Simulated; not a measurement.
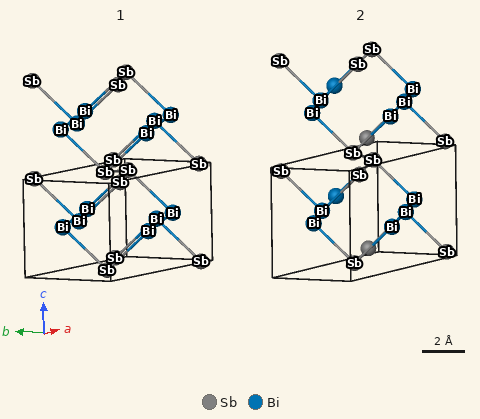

Two geometries of crystalline BiSb (a generated structure, set up in C2/m) (coarse preliminary run), drawn at one scale. One is the start of a relaxation, the other its converged end. A ball-and-stick model of the conventional cell (2 times the calculation's cell), repeated 1 × 1 × 2 with one cell outlined, seen from a free direction. Lengths and directions refer to the drawn axes.

Level of theory: DFT PBE, scalar-relativistic, plane waves, PAW. (plane-wave cutoff 420 eV; k-point mesh 6 × 6 × 4; occupations gaussian; smearing width 0.1 eV; no spin polarisation; cell and atoms relaxed; force threshold 0.05 eV/Å; at most 60 steps)

Which of the two is the end point?

Answer. Structure 1 is the relaxed one. Case: As → Bi, P → Sb on all its sites, cell and atoms relaxed. The largest moves relative to the cell, 0.28 Å, are those of Sb atoms. Largest moves by element: Sb 0.28 Å, Bi 0.25 Å. The drawn cell changes as follows: a 13.225 → 12.675 Å (−4.2 %), b 4.124 → 4.512 Å (+9.4 %), c 5.400 → 4.801 Å (−11.1 %), β 92.0° → 93.9°; the volume changes by −6.9 %. Some distances before and after: Sb–Sb 2.614 → 2.857 Å, Bi–Sb 2.793 → 3.031 Å, Bi–Bi 2.982 → 3.100 Å. Among the angles between lasting bonds that change: Sb–Sb–Bi 103.0° → 96.4°, Sb–Bi–Bi 99.7° → 93.3°. The space group stays C2/m (No. 12). Over 5 accepted moves (6 points after the start) the energy falls by 230 meV per atom. The largest force component goes from 2.2 to 0.0075 eV/Å. Pressure: 7.82 GPa at the start and 0.09 GPa at the end. The SCF was repeated once at an unchanged geometry on a basis and grid sized afresh for the cell, which shifted the energy by 0.2 meV per atom at most.

Run time: the PBE cell relaxation behind this (4 atoms in its input) needed 92 s on one thread (processor not recorded). The program was a development build.
